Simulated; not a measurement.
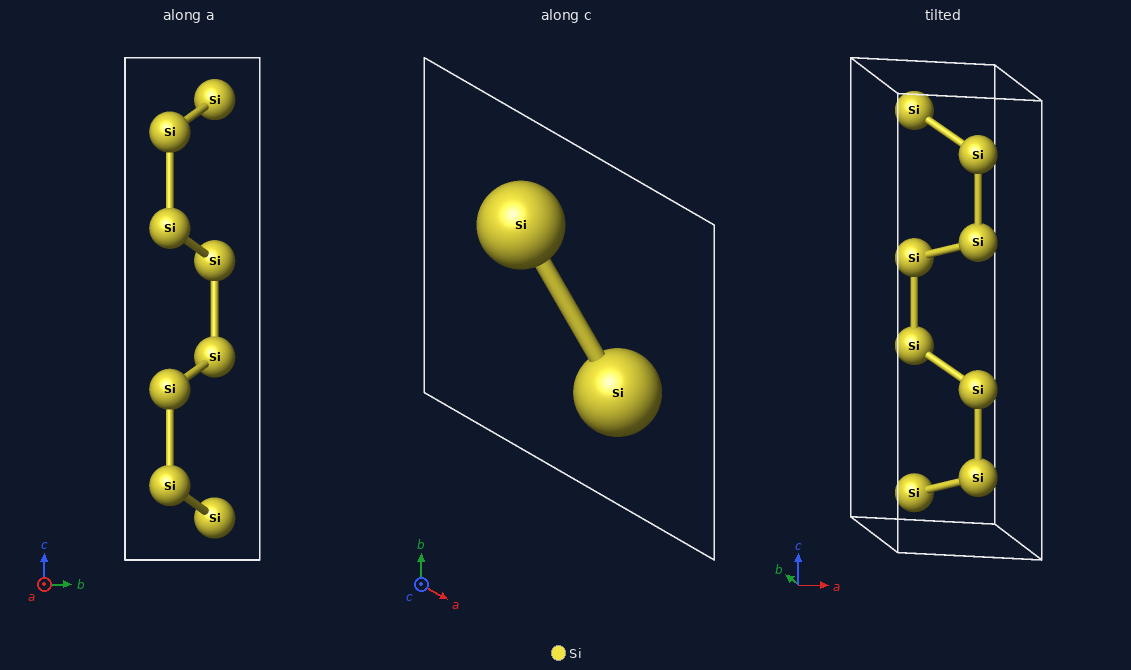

An orthographic ball-and-stick view of the structure, along the a axis, along the c axis and slightly off an axis. Lines trace the edges of the conventional unit cell.

Describe the arrangement of the atoms.

The element is silicon. The structure has P-6m2 (No. 187) symmetry and a primitive hexagonal lattice. The cell holds eight atoms. Each Si has four Si in a distorted tetrahedral arrangement. The bonds build a three-dimensional framework.

It derives from a structure listed in the Materials Project. The crystal was then opened or pressed together across a cut. A calculation with the program used it as input.

At this level of theory the run's own cell isn't at rest (forces up to 4.5 eV/Å), so its distances can differ from those at equilibrium, the more so the softer the solid.

Timing: the r2SCAN single point behind this (8 atoms in its input) took 2.2 s of wall time on 2 threads of AMD EPYC 9R45 (Zen 5), with a peak memory of 0.74 GiB. The host was shared with other jobs. The program was a development build.
